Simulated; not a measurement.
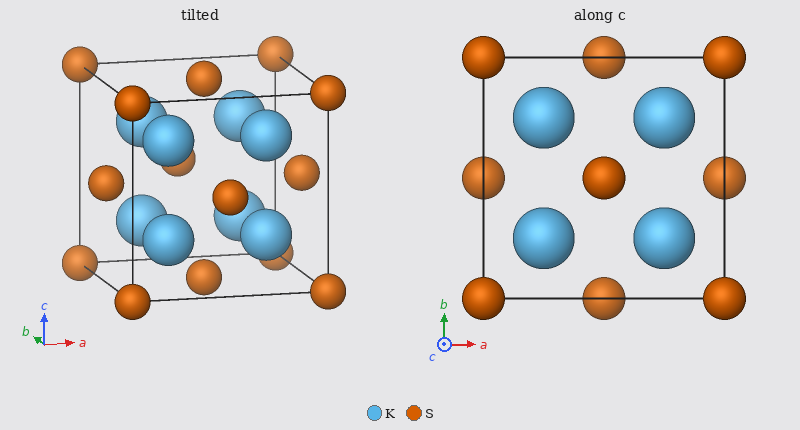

View slightly off an axis and along the c axis, drawn as a spheres-only model. The frame is the conventional unit cell; atoms at its boundary are shown with their periodic copies.

Unit-cell dimensions: a = 7.46 Å, b = 7.46 Å, c = 7.46 Å, α = 90.00°, β = 90.00°, γ = 90.00°.

> Read off the composition.

K$_{2}$S. The cell holds 8 K, 4 S, counting shared atoms by their share.

> Give the crystal system and centring.

Face-centred cubic.

> To which structure type does it belong?

Antifluorite.

The structure was taken from a structure listed in the Materials Project. What is shown is the relaxed result from the program, DFT PBE, scalar-relativistic, plane waves, PAW.

A run of the PBE cell relaxation behind this (3 atoms in its input) took 0.99 s (wall time) on 4 threads of AMD EPYC 9R45 (Zen 5), with a peak memory of 0.44 GiB. The host was shared, and the program was a development build.
